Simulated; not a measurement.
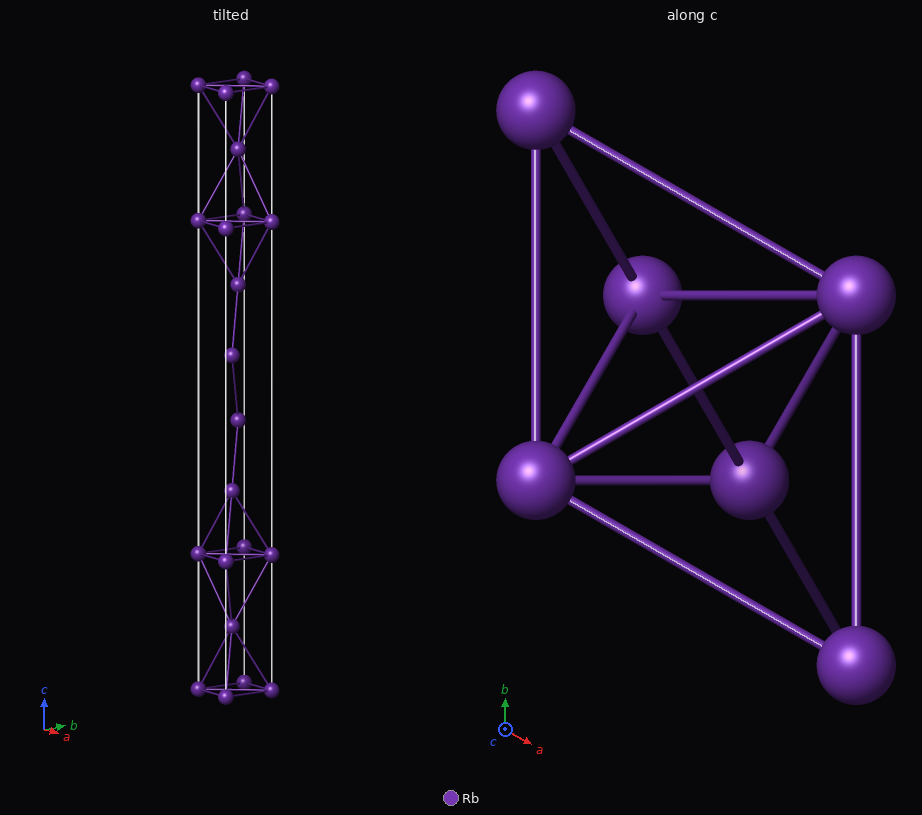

Crystal structure, ball-and-stick style, seen slightly off an axis and along the c axis. The outline marks the conventional unit cell.

The cell is given by a = 4.772 Å, b = 4.772 Å, c = 39.218 Å, α = 90.00°, β = 90.00°, γ = 120.00°.

The composition is Rb.

Lattice type?

Answer. Rhombohedral (trigonal R) lattice; the crystal system is trigonal.

Identify the space group.

Answer. R-3m (No. 166), with Rb on 3a and Rb on 6c.

The cell started as a structure listed in the Materials Project. The cell was then strained or its atoms displaced on purpose. An electronic-structure calculation with the program was run on it.

Run time: the PBE single point behind this (3 atoms in its input) took 40 s (wall time) on one thread (processor not recorded). The program was a development build.
